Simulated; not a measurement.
Take the following structure.

```yaml
crystal:
  lattice:
    - [9.66876, 0.00000, 0.00000]
    - [0.00000, 5.51096, 0.00000]
    - [0.00000, 0.00000, 4.92964]
  atoms:
    - { symbol: Al, position: [0.83191, 0.83936, 0.43173] }
    - { symbol: Al, position: [0.66809, 0.33936, 0.43173] }
    - { symbol: Al, position: [0.83191, 0.16064, 0.93173] }
    - { symbol: Al, position: [0.66809, 0.66064, 0.93173] }
    - { symbol: O, position: [0.00000, 0.21910, 0.98913] }
    - { symbol: O, position: [0.77890, 0.88016, 0.08758] }
    - { symbol: O, position: [0.72110, 0.38016, 0.08758] }
    - { symbol: O, position: [0.77890, 0.11984, 0.58758] }
    - { symbol: O, position: [0.72110, 0.61984, 0.58758] }
    - { symbol: O, position: [0.00000, 0.78090, 0.48913] }
    - { symbol: Al, position: [0.33191, 0.33936, 0.43173] }
    - { symbol: Al, position: [0.16809, 0.83936, 0.43173] }
    - { symbol: Al, position: [0.33191, 0.66064, 0.93173] }
    - { symbol: Al, position: [0.16809, 0.16064, 0.93173] }
    - { symbol: O, position: [0.50000, 0.71910, 0.98913] }
    - { symbol: O, position: [0.27890, 0.38016, 0.08758] }
    - { symbol: O, position: [0.22110, 0.88016, 0.08758] }
    - { symbol: O, position: [0.27890, 0.61984, 0.58758] }
    - { symbol: O, position: [0.22110, 0.11984, 0.58758] }
    - { symbol: O, position: [0.50000, 0.28090, 0.48913] }
```

Question: What would you see if this were drawn?

Answer: The stoichiometry is Al2O3. The symmetry is that of Cmc2_1 (No. 36), on a base-centred orthorhombic lattice. With Z = 4, the cell contains 8 Al, 12 O. The polyhedra are AlO4 tetrahedra; they share corners. The Al atoms are each bonded to four O in a distorted tetrahedral arrangement at 1.68 to 1.80 Å. O takes two kinds of site: 4a with two Al in a bent arrangement at 1.68 Å; 8b with three Al in a trigonal planar arrangement at 1.79 to 1.80 Å. The bonds build a three-dimensional framework.

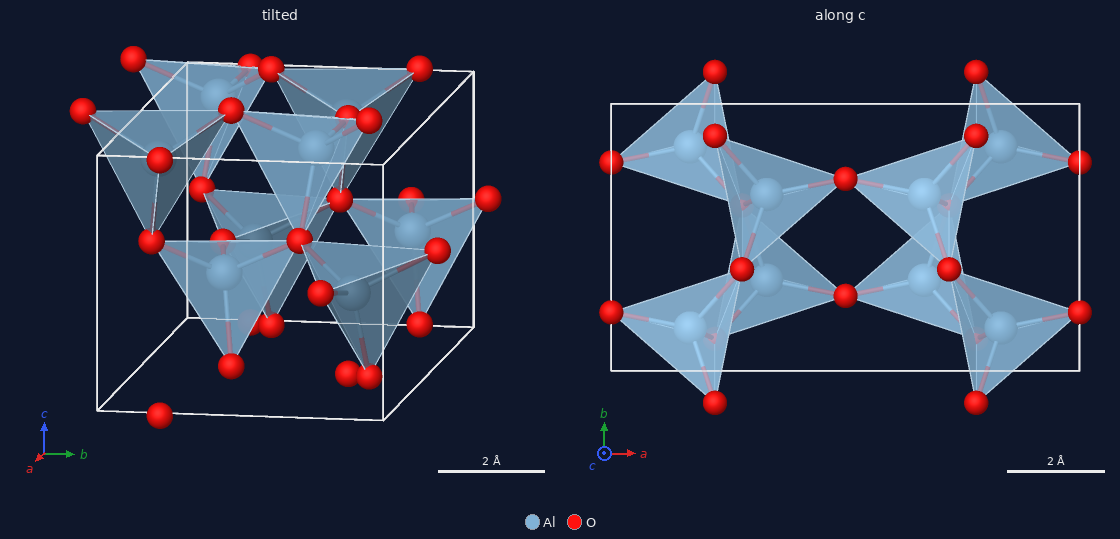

View slightly off an axis and along the c axis, drawn as a polyhedral model. Atoms at the boundary of the conventional unit cell (the box) are drawn once for each face, edge or corner they touch. A few atoms beyond the faces are included.

The model was built from a structure listed in the Materials Project. A relaxation with the program, DFT r2SCAN, scalar-relativistic, plane waves, PAW gave the geometry drawn.

Timing: a run of the r2SCAN cell relaxation behind this (10 atoms in its input) took 86 s of wall time on 2 threads of Intel Xeon Platinum 8488C (Sapphire Rapids), with a peak memory of 0.78 GiB. The command was `dft run input.yaml --threads 2 --pin off --max-ram 5120MiB --backend cpu --events-out ev --progress --plain --runs-dir out`. The host was shared, so the time is rough. The program was a development build.
